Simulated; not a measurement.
**What a change does: single-point calculation on TiAl**

System: TiAl (P4/mmm, 2 atoms in the cell).
Method of run 1: DFT PBEsol, scalar-relativistic, plane waves, PAW, no spin polarisation.

The structure derives from an entry of the Crystallography Open Database. Text and figures count atoms from 1; the logs count them from 0 in places.

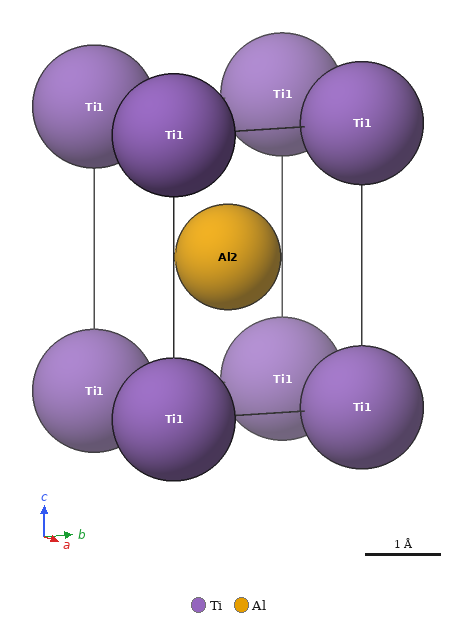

Fig. 1: The input geometry (spheres-only view of the cell of the calculation, seen slightly off an axis; atoms are numbered from 1 in the order of the input). An atom can appear more than once, as a periodic image.

Input, run 1:
```yaml
crystal:
  lattice:
    - [2.7252796334, 0.0, 0.0]
    - [0.0, 2.7252796334, 0.0]
    - [0.0, 0.0, 3.8368034512]
  atoms:
    - { symbol: Ti, position: [0.0, 0.0, 0.0] }
    - { symbol: Al, position: [0.5, 0.5, 0.5] }
basis:
  ecutwfc: 420
kpoints:
  mp_grid: { grid: [22, 22, 16] }
hamiltonian:
  xc: pbesol
scf:
  occupations: { method: gaussian, width: 0.15 }
output:
  forces: true
  stress: true
  eigenvalues: true
```

Launched with:
```bash
dft run input.yaml --threads 2 --pin off --max-ram 5120MiB --backend cpu --events-out ev --progress --plain --runs-dir out
```

Hardware: 2 threads of Intel Xeon @ 2.50GHz (Skylake/Cascade Lake), 192 GiB of memory available, shared host.

Output, shortened to warnings, some set-up lines, iterations and results (run 1):
```
Basis set: ecut = 420 eV, 569 PW (Γ), exchange–correlation on 40×40×54 points (8 copies of the dense FFT grid, shifted against one another)
Symmetry: 16 space group operations
k-points: 702 of 7744
Initial density: superposition of atomic densities (neutral atoms: chi_scale 0, normalization atom), corrected by the library's trained network
[...]
SCF iter   1: F=—  HF=-2999.144534 eV  |F-HF|=—  |Δ(HF+E_count)|=         —  Δρ=4.44e-3  dr2=7.57e-3  ethr=1.77e-3  ⟨swp⟩=4.9  Hψ=41935  notcnv=0
SCF iter   2: F=—  HF=-2999.142994 eV  |F-HF|=—  |Δ(HF+E_count)|=   1.54e-3  Δρ=2.62e-3  dr2=4.34e-3  ethr=5.05e-5  ⟨swp⟩=1.0  Hψ=14040  notcnv=0
SCF iter   3: F=—  HF=-2999.141954 eV  |F-HF|=—  |Δ(HF+E_count)|=   1.04e-3  Δρ=5.42e-4  dr2=8.08e-5  ethr=2.89e-5  ⟨swp⟩=2.1  Hψ=10316  notcnv=0
SCF iter   4: F=—  HF=-2999.141933 eV  |F-HF|=—  |Δ(HF+E_count)|=   2.08e-5  Δρ=1.22e-4  dr2=4.38e-6  ethr=5.39e-7  ⟨swp⟩=2.1  Hψ=10779  notcnv=0
SCF iter   5: F=-2999.141933 eV  HF=-2999.141933 eV  |F-HF|=4.25e-10  |Δ(HF+E_count)|=   3.17e-7  Δρ=2.18e-5  dr2=6.03e-8  ethr=2.92e-8  ⟨swp⟩=2.0  Hψ=9758  notcnv=0
SCF iter   6: F=-2999.141933 eV  HF=-2999.141933 eV  |F-HF|=1.56e-10  |Δ(HF+E_count)|=   1.99e-8  Δρ=2.12e-6  dr2=4.86e-10  ethr=4.02e-10  ⟨swp⟩=2.4  Hψ=28161  notcnv=0
SCF 1 converged in 6 iterations: F = -2999.141933 eV  dr2 = 4.86e-10
SCF converged after 6 iterations
Free energy (F): -2999.141933 eV
Harris-Foulkes:  -2999.141933 eV  (|F-HF|=1.56e-10)
Internal energy: -2999.122892 eV  (E = F + TS)
E sigma→0 (E₀):  -2999.132412 eV
Entropy (-TS):   -0.019041 eV (-9.521 meV/atom)
Fermi energy:    12.667457 eV
--- Per-component energies (eV) ---
  E_band       = -137.249454
  E_kinetic    = 302.048283
  E_local      = -1006.982238  (includes V_loc(G=0)·N_el)
  E_nonlocal   = 21.298114
  E_hartree    = 438.206330
  E_xc         = -138.712232
  E_vxc        = -154.057410  (∫ρ·V_xc dr)
  E_paw        = -1478.657790  (= ΣΔE_a)
  E_vpaw       = -175.968832  (= ΣTr[D̂ρ^β])
  E_aug_tail   = 0.000110  (compensation charges beyond the density's cutoff)
  E_ewald      = -1136.481993
  E_core_change = 0.158523  (= ΣΔE_core)
  E_smearing   = -0.019041  (= −TS)
  E_closure    = -0.000000  (closes the sum)
  Σ components = -2999.141933   (vs F -2999.141933, Δ=0.00e0)
--- Forces (eV/Å), atoms counted from 1 ---
  atom   1  Ti    -0.00000000    -0.00000000     0.00000000
  atom   2  Al     0.00000000     0.00000000     0.00000000
  max |Σ_I F_I| component: 1.97e-31 eV/Å
--- Stress (GPa, compression-positive) ---
       14.304921       0.000000       0.000000
        0.000000      14.304921       0.000000
        0.000000       0.000000      15.943173
  P = ⅓ Tr σ = 14.8510 GPa (148.510 kbar)
```

The input of run 2 differs as follows (lines with − go, lines with + come):
```diff
-    - [0.0, 0.0, 3.8368034512]
+    - [0.0, 0.0, 4.038740475]
```

What does this change do to the results?

With the same functional and potentials, run 2 lies 49.3 meV per atom lower. The pressure goes from 14.85 to 6.73 GPa. The volume per atom goes from 14.25 to 15.00 Å³. The number of SCF iterations is the same. The plane waves at Γ go from 569 to 601.

Output, shortened to warnings, some set-up lines, iterations and results (run 2):
```
Basis set: ecut = 420 eV, 601 PW (Γ), exchange–correlation on 40×40×54 points (8 copies of the dense FFT grid, shifted against one another)
Symmetry: 16 space group operations
k-points: 702 of 7744
Initial density: superposition of atomic densities (neutral atoms: chi_scale 0, normalization atom), corrected by the library's trained network
[...]
SCF iter   1: F=—  HF=-2999.242941 eV  |F-HF|=—  |Δ(HF+E_count)|=         —  Δρ=5.22e-3  dr2=7.63e-3  ethr=1.77e-3  ⟨swp⟩=4.9  Hψ=41901  notcnv=0
SCF iter   2: F=—  HF=-2999.241229 eV  |F-HF|=—  |Δ(HF+E_count)|=   1.71e-3  Δρ=2.76e-3  dr2=3.71e-3  ethr=5.09e-5  ⟨swp⟩=1.0  Hψ=14040  notcnv=0
SCF iter   3: F=—  HF=-2999.240401 eV  |F-HF|=—  |Δ(HF+E_count)|=   8.28e-4  Δρ=4.55e-4  dr2=7.02e-5  ethr=2.47e-5  ⟨swp⟩=2.4  Hψ=10626  notcnv=0
SCF iter   4: F=—  HF=-2999.240434 eV  |F-HF|=—  |Δ(HF+E_count)|=   3.28e-5  Δρ=1.19e-4  dr2=4.74e-6  ethr=4.68e-7  ⟨swp⟩=2.0  Hψ=10871  notcnv=0
SCF iter   5: F=—  HF=-2999.240433 eV  |F-HF|=—  |Δ(HF+E_count)|=   3.82e-7  Δρ=2.41e-5  dr2=1.44e-7  ethr=3.16e-8  ⟨swp⟩=1.3  Hψ=8748  notcnv=0
SCF iter   6: F=-2999.240433 eV  HF=-2999.240433 eV  |F-HF|=1.32e-10  |Δ(HF+E_count)|=   1.28e-8  Δρ=2.57e-6  dr2=1.05e-9  ethr=6.67e-10  ⟨swp⟩=4.2  Hψ=24885  notcnv=0
SCF 1 converged in 6 iterations: F = -2999.240433 eV  dr2 = 1.05e-9
SCF converged after 6 iterations
Free energy (F): -2999.240433 eV
Harris-Foulkes:  -2999.240433 eV  (|F-HF|=1.32e-10)
Internal energy: -2999.220162 eV  (E = F + TS)
E sigma→0 (E₀):  -2999.230297 eV
Entropy (-TS):   -0.020271 eV (-10.136 meV/atom)
Fermi energy:    11.941555 eV
--- Per-component energies (eV) ---
  E_band       = -148.344794
  E_kinetic    = 299.695760
  E_local      = -1048.220788  (includes V_loc(G=0)·N_el)
  E_nonlocal   = 20.915629
  E_hartree    = 453.837095
  E_xc         = -137.841917
  E_vxc        = -152.928474  (∫ρ·V_xc dr)
  E_paw        = -1478.289507  (= ΣΔE_a)
  E_vpaw       = -175.480420  (= ΣTr[D̂ρ^β])
  E_aug_tail   = 0.000109  (compensation charges beyond the density's cutoff)
  E_ewald      = -1109.475067
  E_core_change = 0.158523  (= ΣΔE_core)
  E_smearing   = -0.020271  (= −TS)
  E_closure    = 0.000000  (closes the sum)
  Σ components = -2999.240433   (vs F -2999.240433, Δ=0.00e0)
--- Forces (eV/Å), atoms counted from 1 ---
  atom   1  Ti    -0.00000000     0.00000000     0.00000000
  atom   2  Al     0.00000000    -0.00000000     0.00000000
  max |Σ_I F_I| component: 2.59e-31 eV/Å
--- Stress (GPa, compression-positive) ---
        7.525826       0.000000       0.000000
        0.000000       7.525826       0.000000
        0.000000       0.000000       5.132884
  P = ⅓ Tr σ = 6.7282 GPa (67.282 kbar)
```

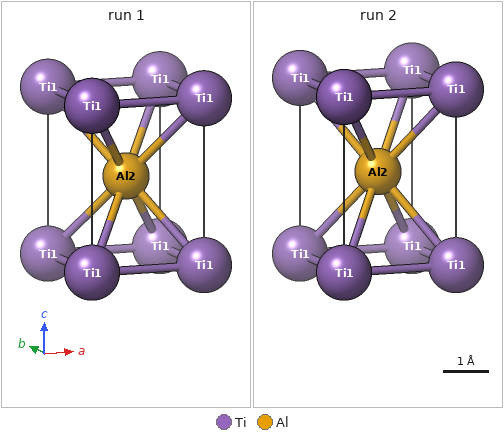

Fig. 2: The two input geometries at one scale (ball-and-stick view of the cell of the calculation, seen slightly off an axis). No atom moves by more than 0.005 Å relative to the cell. The drawn cell changes as follows: a = b stay at 2.725 Å, c 3.837 → 4.039 Å (+5.3 %); the volume changes by +5.3 %. Among the contacts that change: Ti1–Al2 2.719 → 2.791 Å.

The two runs side by side:

| quantity | run 1 | run 2 |
| --- | --- | --- |
| outcome | converged | converged |
| free energy per atom (eV) | −1499.5710 | −1499.6202 |
| energy per atom, smearing taken to zero (eV) | −1499.5662 | −1499.6151 |
| gap on the mesh (eV) | 0.00 | 0.00 |
| pressure (GPa) | 14.85 | 6.73 |
| volume per atom (Å³) | 14.25 | 15.00 |
| largest force (eV/Å) | 0.000 | 0.000 |
| SCF iterations | 6 | 6 |
| irreducible k-points | 702 | 702 |
| plane waves at Γ | 569 | 601 |
| wall time (shared host) | 10 s | 11 s |

For run 1: The cell is under a pressure of 14.9 GPa at this level, so it is not at its volume of zero pressure. For run 2: The cell is under a pressure of 6.7 GPa at this level, so it is not at its volume of zero pressure.
